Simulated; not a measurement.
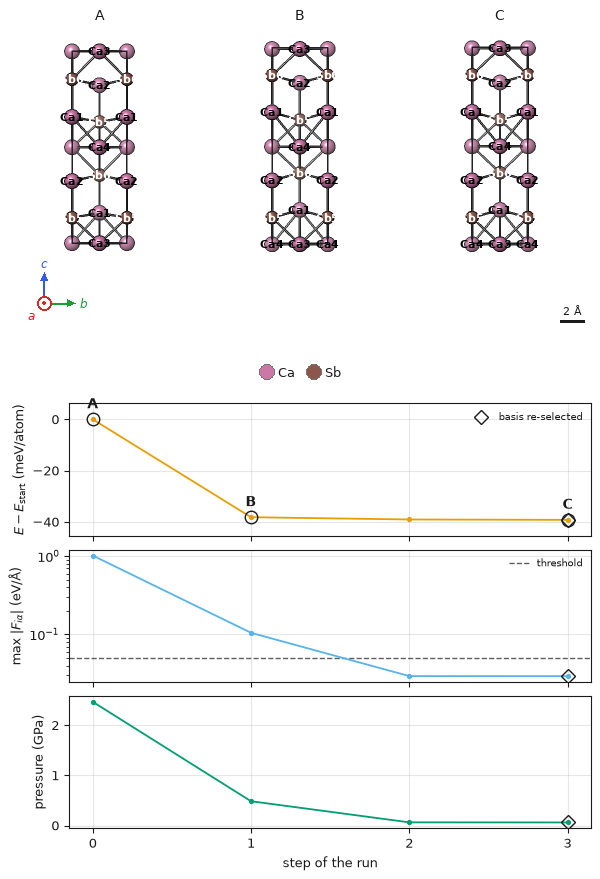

Frames of a relaxation of a crystal of Ca$_{2}$Sb (set up in I4mm) (coarse preliminary run), marked on the history of the run. The picture is a ball-and-stick view of the conventional cell (2 times the calculation's cell), seen along the a axis. Lengths and directions refer to the drawn axes.

These are results of an electronic-structure code, DFT PBE, scalar-relativistic, plane waves, PAW, not measurements.

Input file:
```yaml
crystal:
  lattice:
    - [-2.345, 2.345, 8.195]
    - [2.345, -2.345, 8.195]
    - [2.345, 2.345, -8.195]
  atoms:
    - { symbol: Ca, position: [0.658, 0.658, 0.0] }
    - { symbol: Ca, position: [0.3238, 0.3238, 0.0] }
    - { symbol: Ca, position: [0.5, 0.0, 0.5] }
    - { symbol: Ca, position: [0.0, 0.5, 0.5] }
    - { symbol: Sb, position: [0.1322, 0.1322, 0.0] }
    - { symbol: Sb, position: [0.8549, 0.8549, 0.0] }
basis:
  ecutwfc: 420
kpoints:
  mp_grid: { grid: [6, 6, 6] }
hamiltonian:
  xc: pbe
scf:
  occupations: { method: gaussian, width: 0.1 }
output:
  forces: true
  stress: true
  eigenvalues: true
relax:
  adjacent_minimum: "off"
  f_tol: 0.05
  max_steps: 80
  cell: { stress_tol: 0.5 }
```

Run as
```bash
dft run input.yaml --threads 1 --pin off --max-ram 2560MiB --backend cpu --events-out ev --progress --plain --runs-dir out
```

**What happens along the run?**

The energy falls by 39.2 meV per atom in 2 accepted moves (3 points after the start). The largest force component goes from 1 to 0.029 eV/Å. The pressure goes from 2.47 to 0.06 GPa. The SCF was repeated once at an unchanged geometry on a basis and grid sized afresh for the cell, which shifted the energy by 0.1 meV per atom at most. The largest move relative to the cell is that of Ca1, 0.20 Å along +c. By element the largest moves are Ca 0.20 Å, Sb 0.07 Å. Cell: a = b 4.690 → 4.773 Å (+1.8 %), c 16.390 → 16.746 Å (+2.2 %). Volume +5.8 %. Among the contacts that change: Ca1–Ca3 3.494 → 3.783 Å, Ca3–Sb5 3.193 → 3.297 Å, Ca1–Sb5 3.343 → 3.439 Å, Ca2–Sb6 3.355 → 3.438 Å. Bond angles that change, for instance: Sb6–Ca2–Sb6 162.5° → 158.0°, Sb5–Ca2–Sb6 98.7° → 101.0°. The space group (tolerance 0.01 Å) goes from I4mm (No. 107) to I4/mmm (No. 139). The run took 60 s on 1 thread of Intel(R) Xeon(R) 6975P-C (Granite Rapids), with other jobs on the host, peak memory 0.51 GiB. Energy changes below include the shifts from bases selected anew. From step 0 to 1: Ca1 moves most (0.20 Å), volume +4.6 %, energy −38.2 meV per atom. From step 1 to 3: Ca2 moves most (0.02 Å), volume +1.2 %, energy −1.0 meV per atom.

```json
{"step": "0", "E − E(0), meV/atom": "0.00", "largest force component, eV/Å": "1.0180", "pressure, GPa": "2.47", "volume, Å³/atom": "30.043", "note": ""}
{"step": "1", "E − E(0), meV/atom": "-38.17", "largest force component, eV/Å": "0.1050", "pressure, GPa": "0.48", "volume, Å³/atom": "31.424", "note": ""}
{"step": "2", "E − E(0), meV/atom": "-39.06", "largest force component, eV/Å": "0.0294", "pressure, GPa": "0.06", "volume, Å³/atom": "31.791", "note": ""}
{"step": "3", "E − E(0), meV/atom": "-39.21", "largest force component, eV/Å": "0.0293", "pressure, GPa": "0.06", "volume, Å³/atom": "31.791", "note": "same geometry, new basis"}
```
